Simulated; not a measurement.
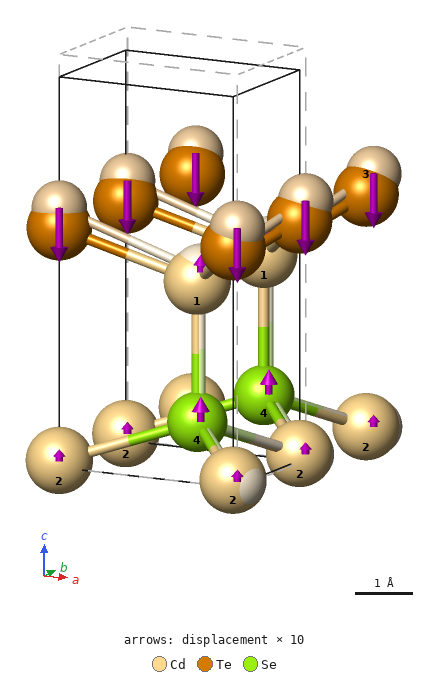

A symmetric starting cell of Cd2TeSe, drawn pale, and a changed version of it, drawn solid. The purple arrows show how the atoms are displaced (without the part that the change of the cell carries along), magnified 10 times. Besides, the cell is strained by −5.4 % along c and −2.4 % across it (volume −10.0 %). A ball-and-stick model of the cell of the calculation, repeated 1 × 2 × 1 with one cell outlined, seen slightly off an axis.

Method: DFT PBEsol, scalar-relativistic, plane waves, PAW. Settings: plane-wave cutoff 420 eV; k-point mesh 9 × 9 × 6; occupations gaussian; smearing width 0.05 eV; no spin polarisation.

Q: How are the atoms displaced, and what does the calculation give?

A: Atoms are displaced by up to 0.10 Å (root mean square over those that move 0.06 Å) relative to the cell: Cd1 0.03 Å along +c, Se4 0.04 Å along +c, Te3 0.10 Å along −c. No relaxation follows. The starting cell wasn't computed here and needn't be at equilibrium, so pressure and forces aren't due to the change alone. The pressure is 4.5 GPa (not all of it need come from the change, since the unchanged cell can be under pressure at this level too). The principal stresses (compression positive) are 5.6 GPa along c and 3.9 GPa across it. The largest force is 0.89 eV/Å, on Se4, along −c. The forces mostly point back along the displacements (cosine −0.80). Among the bonded contacts that change: Cd–Se 2.660 → 2.502 Å, Cd–Te 2.801 → 2.676 Å, Cd–Se 2.708 → 2.642 Å, Cd–Te 2.843 → 2.807 Å. The space group stays P3m1 (No. 156).

Run time: the PBEsol single point behind this (4 atoms in its input) took 80 s on one thread (processor not recorded). Launch command: `dft run input.yaml --threads 1 --pin off --max-ram 1331MiB --backend cpu --events-out ev --progress --plain --runs-dir out`. The program was a development build.
